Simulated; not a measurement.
Phonon calculation, with input and output: InRh (part 1 of 2)

InRh (Pm-3m, 2 atoms in the cell), computed with DFT, PBEsol, PAW with the program's default frozen-core files, scalar-relativistic; harmonic phonons by finite displacements, no spin polarisation.

The structure derives from an entry of the Crystallography Open Database. It belongs to a series of runs on one base structure; here: volume scaled by 0.985, PAW files. Figures and captions count atoms from 1; the log counts them from 0 in places.

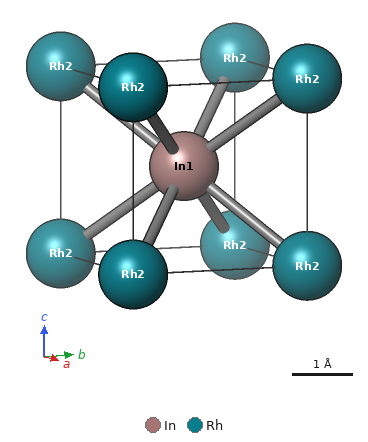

Fig. 1: The input geometry (ball-and-stick view of the cell of the calculation, seen slightly off an axis; atoms are numbered from 1 in the order of the input). An atom can appear more than once, as a periodic image.

Input:
```yaml
crystal:
  lattice:
    - [3.17317279779, 0.0, 0.0]
    - [0.0, 3.17317279779, 0.0]
    - [0.0, 0.0, 3.17317279779]
  atoms:
    - { symbol: In, position: [0.5, 0.5, 0.5] }
    - { symbol: Rh, position: [0.0, 0.0, 0.0] }
kpoints:
  mp_grid: { grid: [12, 12, 12] }
scf:
  occupations: { method: fermi_dirac, width: 0.05 }
hamiltonian:
  xc: pbesol
  pseudopotentials: { kind: paw }
phonons:
  qmesh: [2, 2, 2]
  qpath:
    path:
      - [0.0, 0.0, 0.0]
      - [0.0, 0.5, 0.0]
      - [0.5, 0.5, 0.0]
      - [0.0, 0.0, 0.0]
      - [0.5, 0.5, 0.5]
      - [0.0, 0.5, 0.0]
      - [0.5, 0.5, 0.5]
      - [0.5, 0.5, 0.0]
    npoints: 6
  temperatures: { t_min: 0, t_max: 1000, t_step: 100 }
```

Launch command:
```bash
dft run input.yaml --threads 1 --pin off --max-ram 3072MiB --backend cpu --events-out ev --progress --plain --runs-dir out
```

Output:
```
Engine: dft, aarch64-unknown-linux-gnu
Pseudopotentials: kind: paw
Pseudopotential: In, paw, valence charge 13, recommended cutoff 420 eV (normal), In.paw
Pseudopotential: Rh, paw, valence charge 17, recommended cutoff 420 eV (normal), Rh.paw
Functional definition: PBEsol
  exchange = pbesol_x
  correlation = pbesol_c
Crystal: 4 atoms, lattice volume = 63.902 Å³
Basis set: ecut = 420 eV, 1229 PW (Γ), exchange–correlation on 48×48×90 points (8 copies of the dense FFT grid, shifted against one another)
Bands: 36, of which v1, the nominal top of the filled ones, is band 30 counted from 1 (29 counted from 0)
Symmetry: 32 space group operations
k-points: 112 of 864
Non-local potential: In, projectors of the file, l = 0: 2, l = 1: 2, l = 2: 2, l = 3: 2
Non-local potential: Rh, projectors of the file, l = 0: 3, l = 1: 2, l = 2: 2, l = 3: 1
PAW form: soft (Blöchl's): semilocal exchange-correlation on the pseudo side does not see the compensation charge
PAW frozen core: In, regenerated for the run's functional, and the local potential with it (the file was generated under x = pbe(κ = 0.804, μ = 0.2195149727645171), c = pbe(β = 0.06672455060314922))
PAW frozen core: Rh, regenerated for the run's functional, and the local potential with it (the file was generated under x = pbe(κ = 0.804, μ = 0.2195149727645171), c = pbe(β = 0.06672455060314922))
PAW one-centre angular grid: In, 590 points (default); XC on 64 Gauss nodes
PAW one-centre angular grid: Rh, 590 points (default); XC on 64 Gauss nodes
Initial density: handed on by an earlier stage of this run
Initial wavefunctions: those handed on with the density
Functional: x = pbesol(κ = 0.804, μ = 0.12345679012345678), c = pbesol(β = 0.046)
SCF iter   1: F=—  HF=-23730.031895 eV  |F-HF|=—  |Δ(HF+E_count)|=         —  Δρ=2.84e-7  dr2=1.98e-11  ethr=1.04e-12  ⟨swp⟩=4.9  Hψ=12872  notcnv=0
preconditioner: auto → Kerker (q_TF=auto, 2.700 Å⁻¹)  [metal: Δε(μ)=0.033 eV  Ē_g=12.505 eV  σ=0.050 eV  W_gap=0.16  n_scr=16 (ndim 8)  ℏωp=30.8 eV  f_vac=0.000  D(μ)=2.60/eV (n_scr^D=16)]
SCF iter   2: F=-23730.031895 eV  HF=-23730.031895 eV  |F-HF|=1.09e-11  |Δ(HF+E_count)|=    0.00e0  Δρ=1.51e-7  dr2=4.26e-12  ethr=1.00e-12  ⟨swp⟩=3.1  Hψ=11245  notcnv=0
SCF 1 converged in 2 iterations: F = -23730.031895 eV  dr2 = 4.26e-12
  greatest PAW one-centre occupation: 1.000 electrons in one spin orbital (limit 2), on the Rh atom at site 3 (counted from 0), in its partial waves of l = 0
Crystal: 2 atoms, lattice volume = 31.951 Å³
Basis set: ecut = 420 eV, 619 PW (Γ), exchange–correlation on 48×48×48 points (8 copies of the dense FFT grid, shifted against one another)
Bands: 19, of which v1, the nominal top of the filled ones, is band 15 counted from 1 (14 counted from 0)
Symmetry: 48 space group operations
k-points: 84 of 1728
Initial density: read from a saved state, or passed on in memory by an earlier SCF of this step, an earlier step, the calling program or the single point that the run made first
Initial wavefunctions: pseudopotential atomic-orbital guess
iter 1 solved again at ethr=8.21e-9 eV; its pass at ethr=3.10e-3 eV (dr2=2.46e-6 eV) is discarded
SCF iter   1: F=—  HF=-11865.015953 eV  |F-HF|=—  |Δ(HF+E_count)|=         —  Δρ=2.35e-7  dr2=7.79e-12  ethr=8.21e-9  ⟨swp⟩=4.0  Hψ=12207  notcnv=0
eigensolver tolerance schedule: the retry pair's looser diagonalisation over-reported the residual by 316290.79 of it (diagonalisation noise at 5.17 of the residual, at the tolerance the schedule requests for it); recorded, not acted on — ethr = c·dr2/N_el stays at c = 1.0e-1
preconditioner: auto → none  [metal: Δε(μ)=0.033 eV  Ē_g=13.821 eV  σ=0.050 eV  W_gap=0.16  n_scr=6 (ndim 8)  ℏωp=30.8 eV  f_vac=0.000  D(μ)=1.30/eV (n_scr^D=6)]
iter 2 did not close the SCF: its close was put off for the readings that it lacked (scf_convergence_deferred on its scf_iter line)
SCF iter   2: F=-11865.015947 eV  HF=-11865.015947 eV  |F-HF|=0.00e0  |Δ(HF+E_count)|=   5.52e-6  Δρ=1.66e-7  dr2=5.32e-12  ethr=1.00e-12  ⟨swp⟩=2.9  Hψ=3269  notcnv=0
iter 3 did not close the SCF: its close was put off for the readings that it lacked (scf_convergence_deferred on its scf_iter line)
SCF iter   3: F=-11865.015947 eV  HF=-11865.015947 eV  |F-HF|=5.46e-12  |Δ(HF+E_count)|=  1.82e-12  Δρ=1.11e-7  dr2=1.89e-12  ethr=1.00e-12  ⟨swp⟩=1.0  Hψ=1596  notcnv=0
iter 4 did not close the SCF: its close was put off for the readings that it lacked (scf_convergence_deferred on its scf_iter line)
SCF iter   4: F=-11865.015947 eV  HF=-11865.015947 eV  |F-HF|=3.64e-12  |Δ(HF+E_count)|=  5.46e-12  Δρ=3.89e-8  dr2=2.47e-13  ethr=1.00e-12  ⟨swp⟩=1.0  Hψ=1596  notcnv=0
iter 5 did not close the SCF: its close was put off for the readings that it lacked (scf_convergence_deferred on its scf_iter line)
SCF iter   5: F=-11865.015947 eV  HF=-11865.015947 eV  |F-HF|=1.82e-12  |Δ(HF+E_count)|=  1.82e-12  Δρ=2.30e-8  dr2=8.81e-14  ethr=1.00e-12  ⟨swp⟩=1.0  Hψ=1596  notcnv=0
SCF iter   6: F=-11865.015947 eV  HF=-11865.015947 eV  |F-HF|=1.82e-12  |Δ(HF+E_count)|=    0.00e0  Δρ=1.35e-8  dr2=3.29e-14  ethr=1.00e-12  ⟨swp⟩=1.0  Hψ=3538  notcnv=0
SCF 2 converged in 6 iterations: F = -11865.015947 eV  dr2 = 3.29e-14
  greatest PAW one-centre occupation: 1.000 electrons in one spin orbital (limit 2), on the Rh atom at site 1 (counted from 0), in its partial waves of l = 0
phonons: the bands overlap, so this run is a metal and interpolates without the dipole-dipole term. If the crystal is really an insulator or semiconductor, its LO-TO splitting is missing
Symmetry: 2 space group operations
k-points: 242 of 864 (time reversal used)
iter 1 solved again at ethr=1.74e-7 eV; its pass at ethr=3.10e-3 eV (dr2=1.05e-4 eV) is discarded
SCF iter   1: F=—  HF=-23730.031885 eV  |F-HF|=—  |Δ(HF+E_count)|=         —  Δρ=1.99e-4  dr2=1.06e-5  ethr=1.74e-7  ⟨swp⟩=2.0  Hψ=37068  notcnv=0  defer=168
SCF iter   2: F=—  HF=-23730.031875 eV  |F-HF|=—  |Δ(HF+E_count)|=   1.07e-5  Δρ=1.10e-4  dr2=3.90e-6  ethr=1.77e-8  ⟨swp⟩=1.0  Hψ=8577  notcnv=0  defer=168
SCF iter   3: F=—  HF=-23730.031873 eV  |F-HF|=—  |Δ(HF+E_count)|=   2.01e-6  Δρ=2.21e-5  dr2=4.20e-7  ethr=6.50e-9  ⟨swp⟩=2.4  Hψ=14436  notcnv=0  defer=168
SCF iter   4: F=—  HF=-23730.031873 eV  |F-HF|=—  |Δ(HF+E_count)|=   8.35e-8  Δρ=6.39e-6  dr2=4.55e-8  ethr=7.00e-10  ⟨swp⟩=2.2  Hψ=11718  notcnv=0  defer=168
SCF iter   5: F=—  HF=-23730.031873 eV  |F-HF|=—  |Δ(HF+E_count)|=   6.51e-9  Δρ=2.92e-6  dr2=9.72e-9  ethr=7.59e-11  ⟨swp⟩=2.0  Hψ=13241  notcnv=0  defer=168
SCF iter   6: F=—  HF=-23730.031873 eV  |F-HF|=—  |Δ(HF+E_count)|=   1.93e-9  Δρ=1.28e-6  dr2=1.30e-9  ethr=1.62e-11  ⟨swp⟩=2.2  Hψ=10724  notcnv=0  defer=168
SCF iter   7: F=—  HF=-23730.031873 eV  |F-HF|=—  |Δ(HF+E_count)|=  2.07e-10  Δρ=2.37e-7  dr2=4.39e-11  ethr=2.17e-12  ⟨swp⟩=2.0  Hψ=11027  notcnv=0  defer=168
SCF iter   8: F=—  HF=-23730.031873 eV  |F-HF|=—  |Δ(HF+E_count)|=  1.46e-11  Δρ=1.36e-7  dr2=6.74e-12  ethr=1.00e-12  ⟨swp⟩=5.2  Hψ=34752  notcnv=0
SCF iter   9: F=-23730.031873 eV  HF=-23730.031873 eV  |F-HF|=0.00e0  |Δ(HF+E_count)|=  3.64e-12  Δρ=1.51e-8  dr2=1.23e-13  ethr=1.00e-12  ⟨swp⟩=5.0  Hψ=33689  notcnv=0
SCF 3 converged in 9 iterations: F = -23730.031873 eV  dr2 = 1.23e-13
Symmetry: 8 space group operations
k-points: 112 of 864 (time reversal used)
iter 1 solved again at ethr=2.65e-7 eV; its pass at ethr=3.10e-3 eV (dr2=1.59e-4 eV) is discarded
SCF iter   1: F=—  HF=-23730.031883 eV  |F-HF|=—  |Δ(HF+E_count)|=         —  Δρ=3.31e-4  dr2=1.53e-4  ethr=2.65e-7  ⟨swp⟩=2.0  Hψ=16155  notcnv=0  defer=72
preconditioner: auto → Kerker (q_TF=auto, 2.700 Å⁻¹)  [metal: Δε(μ)=0.028 eV  Ē_g=12.505 eV  σ=0.050 eV  W_gap=0.14  n_scr=16 (ndim 8)  ℏωp=30.8 eV  f_vac=0.000  D(μ)=2.60/eV (n_scr^D=16)]
SCF iter   2: F=—  HF=-23730.031876 eV  |F-HF|=—  |Δ(HF+E_count)|=   7.45e-6  Δρ=1.51e-4  dr2=4.85e-5  ethr=2.55e-7  ⟨swp⟩=1.0  Hψ=3959  notcnv=0  defer=72
SCF iter   3: F=—  HF=-23730.031864 eV  |F-HF|=—  |Δ(HF+E_count)|=   1.13e-5  Δρ=3.42e-5  dr2=2.82e-6  ethr=8.08e-8  ⟨swp⟩=1.0  Hψ=3959  notcnv=0  defer=72
SCF iter   4: F=—  HF=-23730.031860 eV  |F-HF|=—  |Δ(HF+E_count)|=   4.46e-6  Δρ=7.08e-6  dr2=1.27e-7  ethr=4.69e-9  ⟨swp⟩=1.7  Hψ=4299  notcnv=0  defer=72
SCF iter   5: F=—  HF=-23730.031860 eV  |F-HF|=—  |Δ(HF+E_count)|=   1.55e-8  Δρ=2.48e-6  dr2=6.19e-9  ethr=2.12e-10  ⟨swp⟩=2.0  Hψ=4946  notcnv=0  defer=72
SCF iter   6: F=—  HF=-23730.031860 eV  |F-HF|=—  |Δ(HF+E_count)|=   1.08e-9  Δρ=7.44e-7  dr2=2.71e-10  ethr=1.03e-11  ⟨swp⟩=2.2  Hψ=5926  notcnv=0  defer=72
SCF iter   7: F=—  HF=-23730.031860 eV  |F-HF|=—  |Δ(HF+E_count)|=    0.00e0  Δρ=2.30e-7  dr2=1.72e-11  ethr=1.00e-12  ⟨swp⟩=1.1  Hψ=3991  notcnv=0  defer=72
SCF iter   8: F=-23730.031860 eV  HF=-23730.031860 eV  |F-HF|=3.64e-12  |Δ(HF+E_count)|=    0.00e0  Δρ=6.72e-8  dr2=2.10e-12  ethr=1.00e-12  ⟨swp⟩=5.0  Hψ=16181  notcnv=0
SCF 4 converged in 8 iterations: F = -23730.031860 eV  dr2 = 2.10e-12
iter 1 solved again at ethr=1.56e-12 eV; its pass at ethr=3.10e-3 eV (dr2=9.39e-10 eV) is discarded
SCF iter   1: F=—  HF=-23730.031867 eV  |F-HF|=—  |Δ(HF+E_count)|=         —  Δρ=1.80e-6  dr2=9.66e-10  ethr=1.56e-12  ⟨swp⟩=3.0  Hψ=18967  notcnv=0  defer=72
preconditioner: auto → Kerker (q_TF=auto, 2.700 Å⁻¹)  [metal: Δε(μ)=0.031 eV  Ē_g=12.505 eV  σ=0.050 eV  W_gap=0.15  n_scr=16 (ndim 8)  ℏωp=30.8 eV  f_vac=0.000  D(μ)=2.60/eV (n_scr^D=16)]
SCF iter   2: F=—  HF=-23730.031860 eV  |F-HF|=—  |Δ(HF+E_count)|=   7.30e-6  Δρ=8.45e-7  dr2=2.26e-10  ethr=1.56e-12  ⟨swp⟩=2.0  Hψ=7347  notcnv=0  defer=72
SCF iter   3: F=—  HF=-23730.031860 eV  |F-HF|=—  |Δ(HF+E_count)|=  5.82e-11  Δρ=1.42e-7  dr2=1.68e-11  ethr=1.00e-12  ⟨swp⟩=1.1  Hψ=4079  notcnv=0  defer=72
iter 4 did not close the SCF: its close was put off for the readings that it lacked (scf_convergence_deferred on its scf_iter line)
SCF iter   4: F=-23730.031860 eV  HF=-23730.031860 eV  |F-HF|=0.00e0  |Δ(HF+E_count)|=    0.00e0  Δρ=3.36e-8  dr2=3.18e-12  ethr=1.00e-12  ⟨swp⟩=1.0  Hψ=3959  notcnv=0  defer=72
iter 5 did not close the SCF: its close was put off for the readings that it lacked (scf_convergence_deferred on its scf_iter line)
SCF iter   5: F=-23730.031860 eV  HF=-23730.031860 eV  |F-HF|=0.00e0  |Δ(HF+E_count)|=    0.00e0  Δρ=1.72e-8  dr2=5.30e-13  ethr=1.00e-12  ⟨swp⟩=1.0  Hψ=3959  notcnv=0  defer=72
iter 6 did not close the SCF: its close was put off for the readings that it lacked (scf_convergence_deferred on its scf_iter line)
SCF iter   6: F=-23730.031860 eV  HF=-23730.031860 eV  |F-HF|=3.64e-12  |Δ(HF+E_count)|=  3.64e-12  Δρ=4.66e-9  dr2=2.14e-14  ethr=1.00e-12  ⟨swp⟩=1.0  Hψ=3959  notcnv=0  defer=72
iter 7 did not close the SCF: its close was put off for the readings that it lacked (scf_convergence_deferred on its scf_iter line)
SCF iter   7: F=-23730.031860 eV  HF=-23730.031860 eV  |F-HF|=0.00e0  |Δ(HF+E_count)|=  3.64e-12  Δρ=1.35e-9  dr2=6.02e-16  ethr=1.00e-12  ⟨swp⟩=1.0  Hψ=3959  notcnv=0  defer=72
SCF iter   8: F=-23730.031860 eV  HF=-23730.031860 eV  |F-HF|=0.00e0  |Δ(HF+E_count)|=    0.00e0  Δρ=4.18e-10  dr2=2.02e-16  ethr=1.00e-12  ⟨swp⟩=2.3  Hψ=10142  notcnv=0
SCF 5 converged in 8 iterations: F = -23730.031860 eV  dr2 = 2.02e-16
Symmetry: 4 space group operations
k-points: 172 of 864 (time reversal used)
iter 1 solved again at ethr=2.26e-8 eV; its pass at ethr=3.10e-3 eV (dr2=1.35e-5 eV) is discarded
SCF iter   1: F=—  HF=-23730.031886 eV  |F-HF|=—  |Δ(HF+E_count)|=         —  Δρ=1.59e-4  dr2=9.52e-6  ethr=2.26e-8  ⟨swp⟩=3.0  Hψ=26787  notcnv=0  defer=123
SCF iter   2: F=—  HF=-23730.031874 eV  |F-HF|=—  |Δ(HF+E_count)|=   1.13e-5  Δρ=7.61e-5  dr2=2.40e-6  ethr=1.59e-8  ⟨swp⟩=2.0  Hψ=7753  notcnv=0  defer=123
SCF iter   3: F=—  HF=-23730.031873 eV  |F-HF|=—  |Δ(HF+E_count)|=   1.41e-6  Δρ=1.14e-5  dr2=7.08e-8  ethr=4.01e-9  ⟨swp⟩=2.0  Hψ=9511  notcnv=0  defer=123
SCF iter   4: F=—  HF=-23730.031873 eV  |F-HF|=—  |Δ(HF+E_count)|=   1.48e-9  Δρ=2.55e-6  dr2=3.48e-9  ethr=1.18e-10  ⟨swp⟩=2.2  Hψ=8849  notcnv=0  defer=123
SCF iter   5: F=—  HF=-23730.031873 eV  |F-HF|=—  |Δ(HF+E_count)|=  8.88e-10  Δρ=9.23e-7  dr2=2.55e-10  ethr=5.79e-12  ⟨swp⟩=2.3  Hψ=10555  notcnv=0  defer=123
SCF iter   6: F=—  HF=-23730.031873 eV  |F-HF|=—  |Δ(HF+E_count)|=  2.91e-11  Δρ=3.33e-7  dr2=2.18e-11  ethr=1.00e-12  ⟨swp⟩=2.2  Hψ=10170  notcnv=0  defer=123
SCF iter   7: F=-23730.031873 eV  HF=-23730.031873 eV  |F-HF|=7.28e-12  |Δ(HF+E_count)|=    0.00e0  Δρ=9.78e-8  dr2=2.69e-12  ethr=1.00e-12  ⟨swp⟩=5.0  Hψ=23367  notcnv=0
SCF 6 converged in 7 iterations: F = -23730.031873 eV  dr2 = 2.69e-12
Basis set: ecut = 420 eV, 1243 PW (Γ), FFT grids on a1, a2, a2+a3, exchange–correlation on 48×60×60 points (8 copies of the dense FFT grid, shifted against one another)
SCF iter   1: F=—  HF=-23730.031895 eV  |F-HF|=—  |Δ(HF+E_count)|=         —  Δρ=2.89e-7  dr2=2.00e-11  ethr=1.04e-12  ⟨swp⟩=4.8  Hψ=12911  notcnv=0
preconditioner: auto → Kerker (q_TF=auto, 2.700 Å⁻¹)  [metal: Δε(μ)=0.033 eV  Ē_g=12.454 eV  σ=0.050 eV  W_gap=0.16  n_scr=18 (ndim 8)  ℏωp=30.8 eV  f_vac=0.000  D(μ)=2.60/eV (n_scr^D=18)]
SCF iter   2: F=-23730.031895 eV  HF=-23730.031895 eV  |F-HF|=3.64e-12  |Δ(HF+E_count)|=    0.00e0  Δρ=1.55e-7  dr2=4.16e-12  ethr=1.00e-12  ⟨swp⟩=3.0  Hψ=11259  notcnv=0
SCF 7 converged in 2 iterations: F = -23730.031895 eV  dr2 = 4.16e-12
k-points: 260 of 864 (time reversal used)
iter 1 solved again at ethr=1.68e-7 eV; its pass at ethr=3.10e-3 eV (dr2=1.01e-4 eV) is discarded
```

The PBEsol phonon run behind this took 4.9 min on one thread of Arm Neoverse V2, with a peak memory of 0.74 GiB. The host was shared, and the program was a development build.
